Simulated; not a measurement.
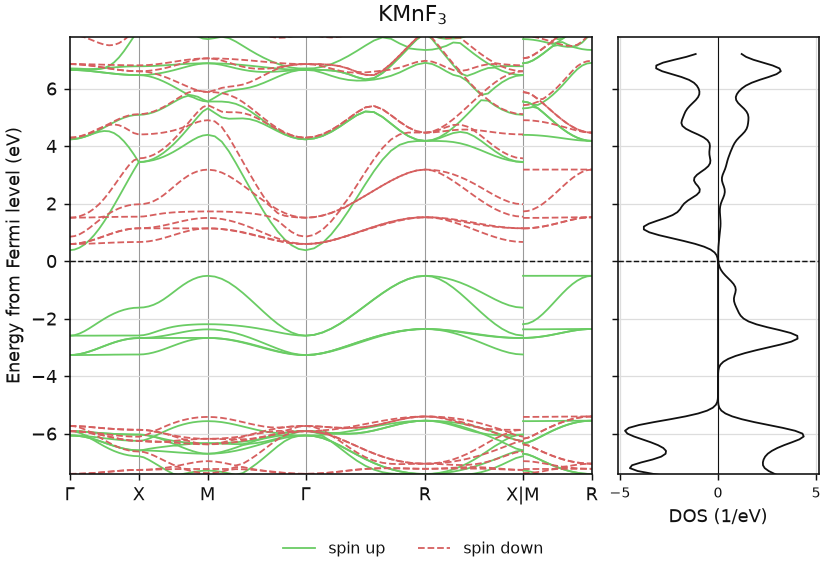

Band structure and density of states of cubic perovskite-type KMnF$_{3}$, space group Pm-3m (No. 221), 5 atoms in the cell (cubic a = 4.189 Å). LDA, built-in PAW, collinear spin, ferromagnetic start, no spin-orbit coupling, 6×6×6 k mesh, 420 eV cutoff, Fermi-Dirac smearing of 0.05 eV. Energies are counted from the Fermi level. Spin-down states are drawn negative. The DOS curve is built from the levels of the k mesh with Gaussians 0.55 eV wide, which also blur the band edges; ripples of that width can come from the mesh.

The material is gapped. The gap along this path is 0.89 eV and indirect, from the valence-band top at R to the conduction-band bottom at Γ; the smallest direct gap within one spin is 2.97 eV, at Γ. The top filled level has spin up and the bottom empty one spin up. The two spin channels differ: the cell has a net moment of 5.0 μB, with spin up in the majority.

The run ends ferromagnetic, with 5.00 μB a cell. A cell with one magnetic atom can't hold antiferromagnetic order, which such compounds often take. The PAW data sets were made with another functional. LDA, GGA and most meta-GGA functionals understate gaps. The cell is at −5 GPa in this functional.

Cost: the LDA band structure behind this (5 atoms in its input) took 3.2 s of wall time on 2 threads of AMD EPYC 9R45 (Zen 5), with a peak memory of 0.51 GiB. Command: `dft run input.yaml --threads 2 --pin off --max-ram 5632MiB --backend cpu --events-out ev --progress --plain --runs-dir out`. The host was shared, and the program was a development build.
